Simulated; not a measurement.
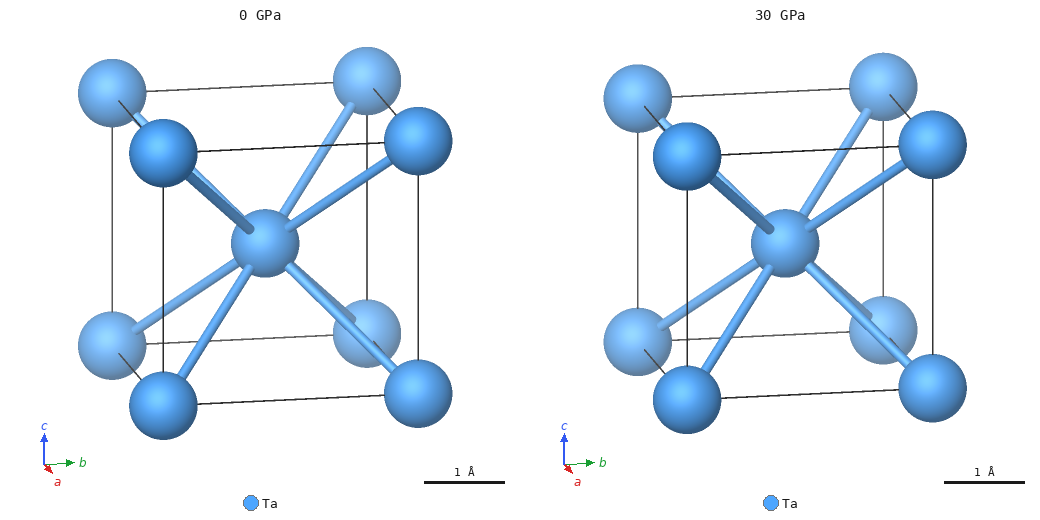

Ta, body-centred cubic (W type), space group Im-3m (No. 229), relaxed (cell and atoms) under a series of hydrostatic pressures; the conventional cell is drawn at the lowest and the highest, to one scale (sticks follow a distance rule). The start was a structure as deposited in the Crystallography Open Database.

Alike in all runs: unnamed code; functional PBEsol; potentials built-in PAW; cutoff 420 eV; k mesh 11 × 11 × 11 on the run's cell of 1 atom; occupations fermi-dirac, width 0.05 eV; no spin polarisation; no spin-orbit coupling.

```tsv
pressure (GPa)	volume (Å³/atom)	a (Å)
0.0	17.631	3.279
2.0	17.469	3.269
5.0	17.242	3.255
10.0	16.894	3.233
20.0	?	?
30.0	15.771	3.160
```

> What equation of state do the given rows imply, and what volume does it predict for the missing row?

The fit gives V0 = 17.63 Å³/atom, B0 = 215 GPa and B0′ = 4.0, which puts the volume at 20.0 GPa at 16.29 Å³/atom. The run gave volume 16.291 Å³/atom; a 3.194 Å.

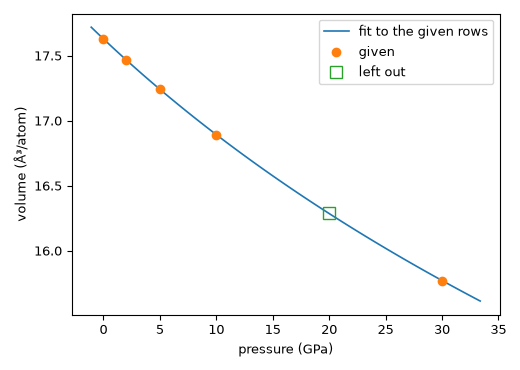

Volume against pressure, with the fit. The structure was kept in its own symmetry, so a change to another phase within this range wouldn't be seen.

Caveat: the plane-wave basis is chosen anew once the cell has moved, so the energies of steps on either side of that aren't comparable; spin-orbit coupling is left out, which matters for Ta, if less for volumes and forces than for levels.

Time and hardware: 6 timed runs behind this (PBEsol cell relaxation) needed 2 to 2.6 s of wall time each (median 2.3 s), on 2 threads of Arm Neoverse V2. Launch command: `dft run input.yaml --threads 2 --pin off --max-ram 5632MiB --backend cpu --events-out ev --progress --plain --runs-dir out`. The hosts were shared, so the times are rough. The program was a development build.
